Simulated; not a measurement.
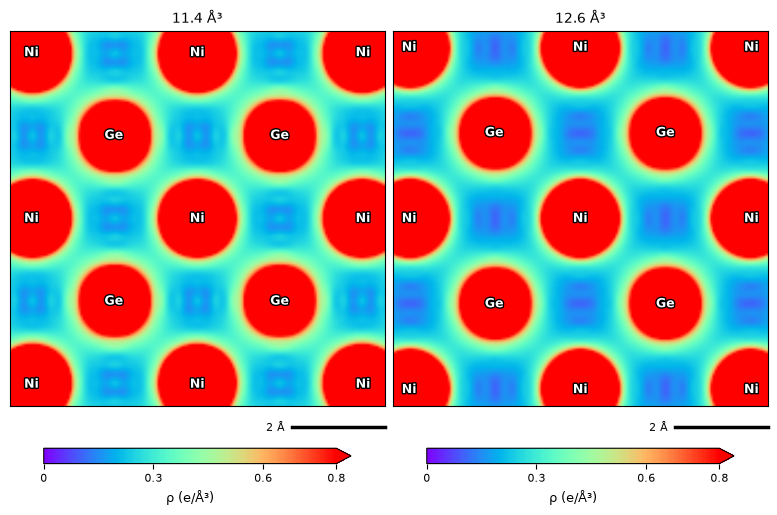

Ni$_{3}$Ge. The valence charge density (pseudo) of cells scaled evenly to different volumes (given per atom above each panel), on the (001) plane of each (indices in the axes of the cell below), at one length scale and on one colour scale.

A structure from a database of computed crystals, not necessarily the ambient phase; computed without spin polarisation.

These are results of an electronic-structure code, DFT PBE, scalar-relativistic, plane waves, PAW, not measurements.

In a PAW calculation such maps are meaningful between the atoms, not at the nuclei.

The largest cell:

```
Ni Ge
1.0
     3.69341    0.00000    0.00000
     0.00000    3.69341    0.00000
     0.00000    0.00000    3.69341
Ni Ge
3 1
Cartesian
  1.8467 0.0000 1.8467
  0.0000 1.8467 1.8467
  1.8467 1.8467 0.0000
  0.0000 0.0000 0.0000
```

| volume (Å³/atom) | Ni–Ge contact in the plane (Å) | ρ at its midpoint (e/Å³) | pressure (GPa) | 
| --- | --- | --- | --- |
| 11.45 | 2.530 | 0.338 | 0.0 | 
| 11.79 | 2.555 | ? | ? | 
| 12.60 | 2.612 | 0.294 | −14.3 | 

**Estimate the missing row, and compare with the calculation.**

Over the known rows ln ρ falls by 1.70 per Å of Ni–Ge distance (the line through the two), which gives 0.324 e/Å³ at 2.555 Å; the calculation gives 0.324 e/Å³. For the pressure, a straight line in volume between the neighbouring rows gives −4.2 GPa; the calculation gives −5.2, lower because pressure rises ever faster on compression.

Wall times with 4 atoms in the input: PBE single point (2 runs), 14 to 16 s each; PBE cell relaxation, 36 s. They ran on one thread of Arm Neoverse V1. Launch command: `dft run input.yaml --threads 1 --pin off --max-ram 2560MiB --backend cpu --events-out ev --progress --plain --runs-dir out`. This isn't a like-for-like benchmark. The hosts were shared with other jobs. The program was a development build.
